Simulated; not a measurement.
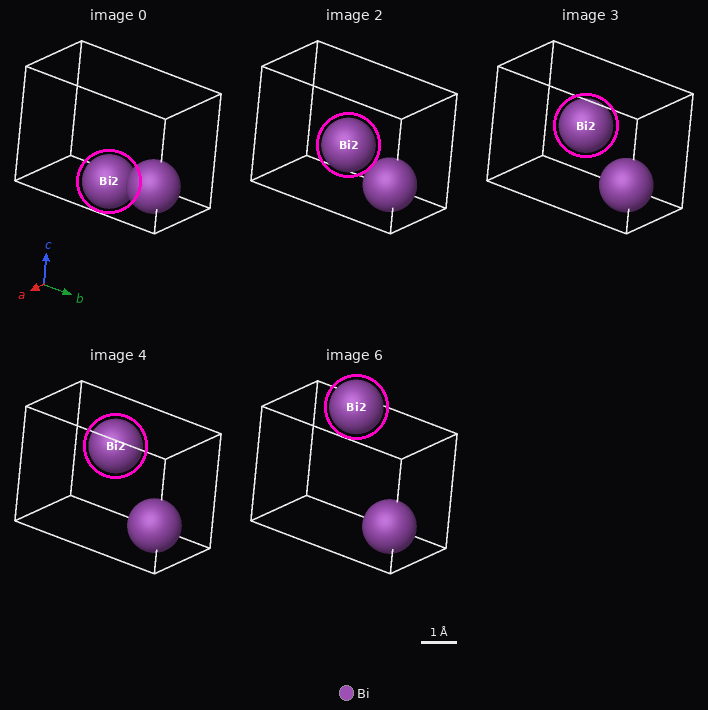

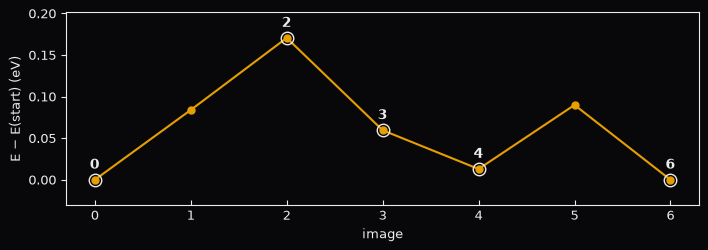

A nudged-elastic-band calculation for a 2-atom cell of Bi (set up in C2/m). Images are numbered from 0 (start) to 6 (end). A spheres-only model of the simulation cell (origin moved), seen slightly off an axis. The moving atom is ringed, with any periodic copies.

These are results of DFT, PBE, PAW with the program's default frozen-core files, scalar-relativistic, not measurements.

Input file:
```yaml
crystal:
  lattice:
    - [3.488598, -3.132578, 0.0]
    - [3.488598, 3.132578, 0.0]
    - [-1.260235, 0.0, 3.11355]
  atoms:
    - { symbol: Bi, position: [0.246939, 0.246939, 0.142618] }
    - { symbol: Bi, position: [0.753061, 0.753061, 0.857382] }
kpoints:
  mp_grid: { grid: [5, 5, 7] }
scf:
  occupations: { method: fermi_dirac, width: 0.05 }
hamiltonian:
  xc: pbe
  pseudopotentials: { kind: paw }
output:
  forces: true
neb:
  images: 5
  f_tol: 0.05
  max_iterations: 40
  relax_end_points: true
  final_atoms:
    - { symbol: Bi, position: [0.246939, 0.246939, 0.142618] }
    - { symbol: Bi, position: [0.753061, 0.753061, 1.857382] }
```

Run as
```bash
dft run input.yaml --threads 4 --pin off --max-ram 4096MiB --backend cpu --events-out ev --progress --plain --runs-dir out
```

### Describe the mechanism and the energy profile.

The two ends have the same energy, and the highest point, image 2, lies 0.171 eV above the start. The profile has 2 maxima (images 2, 5) with a dip at image 4 (+0.013 eV), so the process runs in steps. The path has more than one stage, and so few images may leave a stage unresolved. A Bi atom travels furthest, 3.36 Å from end to end, along +c, on a straight line. At the highest image its nearest neighbour (Bi) is 3.13 Å away, against 3.18 Å at the start, and the surrounding atoms stand up to 0.05 Å off the mean of their end positions. The band converged in 4 iterations. The largest component of the band force went from 0.23 to 0.02 eV/Å. The climbing image converged on the top of the path.

The run took about 12 core-minutes on a shared host.
